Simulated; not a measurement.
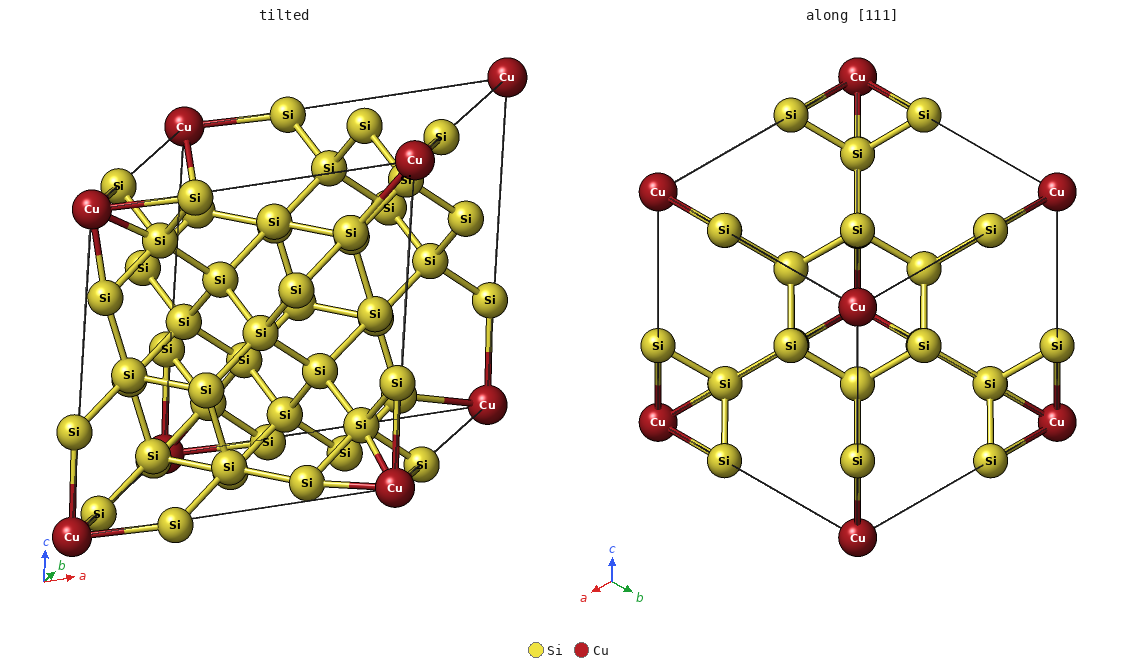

The crystal in a ball-and-stick representation, seen slightly off an axis and along [111]. The simulation cell is outlined; an atom on or near a face, edge or corner is repeated at each equivalent position. Cell: a = 9.220 Å, b = 9.220 Å, c = 9.220 Å, α = 77.59°, β = 77.59°, γ = 77.59°.

Characterise what is shown.

- Formula: CuSi$_{36}$.
- The cell comprises 1 formula unit: 1 Cu, 36 Si.
- Each Cu has twelve Si at about 2.5 to 3.0 Å.
- The bonds build a three-dimensional framework.

The initial geometry was a structure listed in the Materials Project, repeated into a supercell with a point defect put in. The atoms were relaxed in a fixed cell with DFT PBE, scalar-relativistic, plane waves, PAW.

Run time: the PBE relaxation behind this (37 atoms in its input) needed 3.2 min on 4 threads of Arm Neoverse V1, with a peak memory of 2.1 GiB. The host was shared, so the time is rough. The program was a development build.
